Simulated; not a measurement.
Structure data:

```xyz
3
Lattice="3.7042 0.0000 0.0000 -1.8521 3.2079 0.0000 0.0000 0.0000 6.0391" Properties=species:S:1:pos:R:3 pbc="T T T"
Zr    0.0000    0.0000    0.0000
Se    0.0000    2.1386    1.5098
Se    1.8521    1.0693    4.5293
```

What does this file describe?

Answer. This is ZrSe₂. Space group: P-3m1 (No. 164). Lattice: primitive hexagonal. Among the common structure types it is cadmium iodide (CdI₂, 1T) type. Atoms per cell: 3 (1 Zr, 2 Se). The polyhedra are ZrSe6 octahedra; they share edges. Zr is surrounded by six Se in an octahedral arrangement at 2.62 Å. About every Se there are three Zr in a trigonal pyramidal arrangement at 2.62 Å. Not all metal-metal contacts are counted. The bonds build ZrSe2 layers parallel to (001).

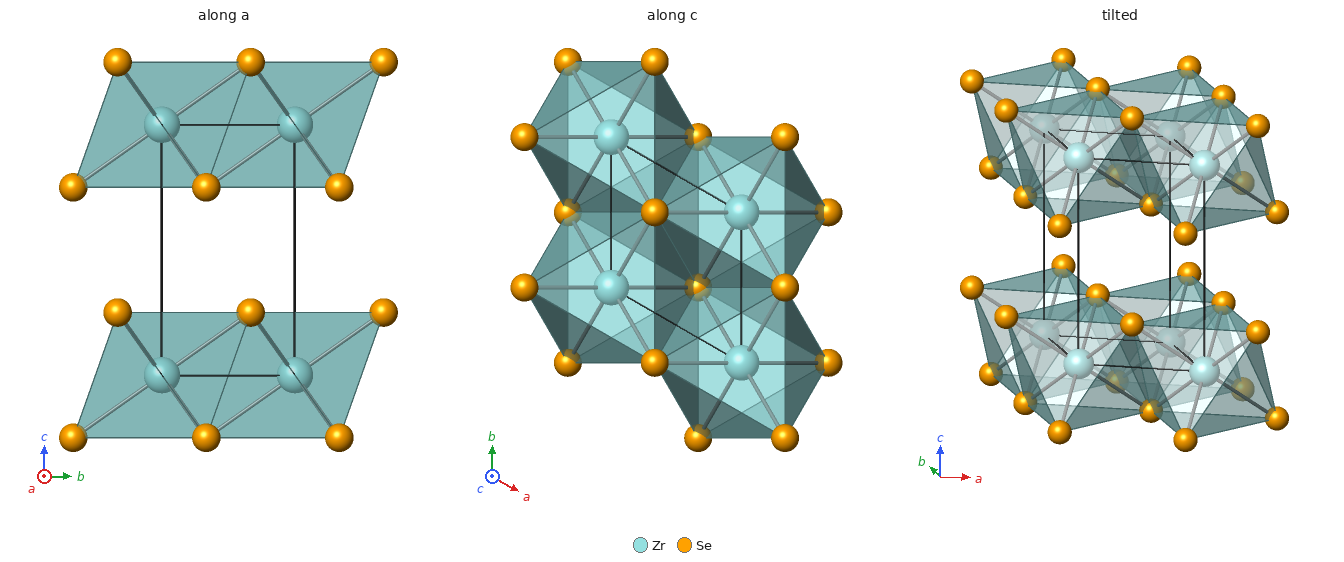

Polyhedral drawing of the structure, looking along the a axis, along the c axis and slightly off an axis. Atoms at the boundary of the conventional unit cell (the box) are drawn once for each face, edge or corner they touch. Some atoms of the next cells are drawn as well.

The initial geometry was a structure as deposited in the Crystallography Open Database. The cell was then strained or its atoms displaced on purpose. It was the input of a calculation with the program.

At this level of theory the cell isn't at rest (compressed, at 5 GPa and force components up to 1.0 eV/Å), so its distances can differ from those at equilibrium, the more so the softer the solid.

The PBEsol single point behind this (3 atoms in its input) took 19 s on one thread (processor not recorded). Launch command: `dft run input.yaml --threads 1 --pin off --max-ram 1331MiB --backend cpu --events-out ev --progress --plain --runs-dir out`. The program was a development build.
